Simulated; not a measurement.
System: Te₂Mo, space group P2_1/m (No. 11).

Starting cell:
```yaml
crystal:
  lattice:
    - [6.31924, 0.00000, 0.00547]
    - [0.00000, 3.37389, 0.00000]
    - [-0.05408, 0.00000, 36.17265]
  atoms:
    - { symbol: Te, position: [0.07642, 0.75000, 0.44316] }
    - { symbol: Te, position: [0.92358, 0.25000, 0.55684] }
    - { symbol: Te, position: [0.56778, 0.25000, 0.45903] }
    - { symbol: Te, position: [0.43222, 0.75000, 0.54097] }
    - { symbol: Mo, position: [0.81769, 0.75000, 0.50236] }
    - { symbol: Mo, position: [0.18231, 0.25000, 0.49764] }
```

How it was computed, with an electronic-structure code: harmonic phonon frequencies at the zone centre with atoms at rest in the given cell, without the long-range term of polar modes, the three translations left out, imaginary frequencies are negative; plane waves with PAW datasets, Γ-centred k mesh. Level: PBEsol, no spin polarisation.

- wave cutoff: 420 eV
- k mesh: 6×10×1
- occupations: Fermi–Dirac
- smearing width: 0.15 eV
- pressure: 0 GPa
- phonon method: linear response

Predict the zone-centre optical phonon frequencies (the three acoustic modes are left out).

No frequency is imaginary, so the structure is stable to these displacements (zone-boundary modes weren't tested here). The highest mode lies at 284.4 cm⁻¹.

| frequency (cm⁻¹) |
| --- |
| 80.3 |
| 91.5 |
| 101.2 |
| 108.1 |
| 111.8 |
| 124.5 |
| 125.9 |
| 133.8 |
| 159.7 |
| 184.6 |
| 195.2 |
| 204.2 |
| 248.7 |
| 274.0 |
| 284.4 |

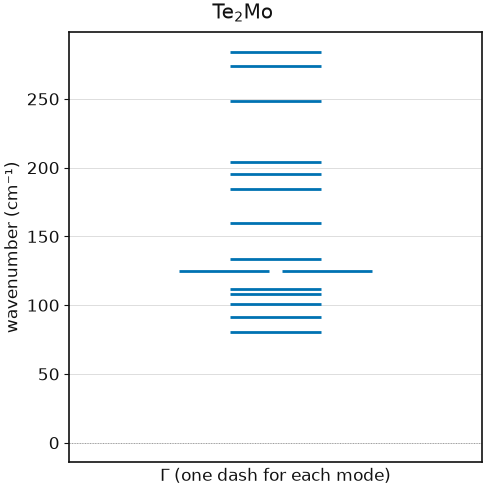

Keep in mind: metal sensitive to the k mesh.

The PBEsol phonon run behind this took 6.9 min of wall time on 2 threads of Intel Xeon 6975P-C (Granite Rapids), with a peak memory of 4.1 GiB. The command was `dft run input.yaml --threads 2 --pin off --max-ram 7168MiB --backend cpu --events-out ev --progress --plain --runs-dir out`. The host was shared, and the program was a development build.
